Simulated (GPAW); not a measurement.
System: zincblende InP, space group F-43m, 2 atoms in the primitive cell.

```cif
data_structure
_symmetry_space_group_name_H-M 'P 1'
_symmetry_Int_Tables_number 1
_cell_length_a 4.1444
_cell_length_b 4.1444
_cell_length_c 4.1444
_cell_angle_alpha 60.000
_cell_angle_beta 60.000
_cell_angle_gamma 60.000
_cell_volume 50.33
loop_
_atom_site_label
_atom_site_type_symbol
_atom_site_fract_x
_atom_site_fract_y
_atom_site_fract_z
_atom_site_occupancy
In1 In 0.00000 0.00000 0.00000 1
P1 P 0.75000 0.75000 0.75000 1
```

Level of theory: AM05, PAW data sets generated in the run's folder for this functional, spin-orbit coupling, no magnetisation, 6×6×6 k mesh, 600 eV cutoff, Fermi-Dirac smearing of 0.05 eV; code GPAW 26.7.0.

What does the calculation give for the electronic structure? The path is Γ–X–W–K–Γ–L–U–W–L–K|U–X.

The material is gapped. The gap along this path is 0.67 eV and direct: both edges lie at Γ. The valence-band top at Γ is fourfold; a twofold level follows 0.11 eV lower. The direct gaps are 4.05 eV at X, 2.40 eV at L and 0.67 eV at Γ.

Spin-orbit coupling was added after a scalar SCF, so levels and gaps hold it while energy, forces, pressure and moments don't. This program's spin-orbit splittings come out too wide for heavy elements. LDA, GGA and most meta-GGA functionals understate gaps.

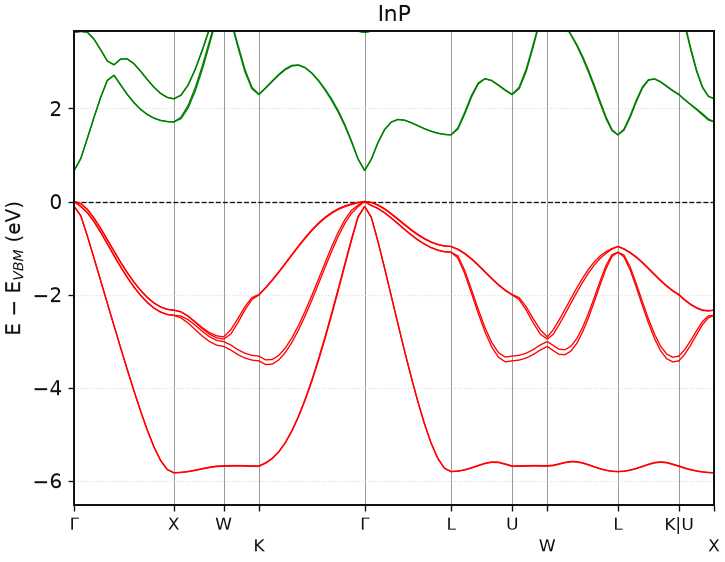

Band structure. Energies are counted from the top of the valence band.

Time and hardware: the AM05 band structure behind this (2 atoms in its input) took 20 s (wall time) on one thread of AMD EPYC 9R45 (Zen 5). The host was shared with other jobs, which can slow a run.
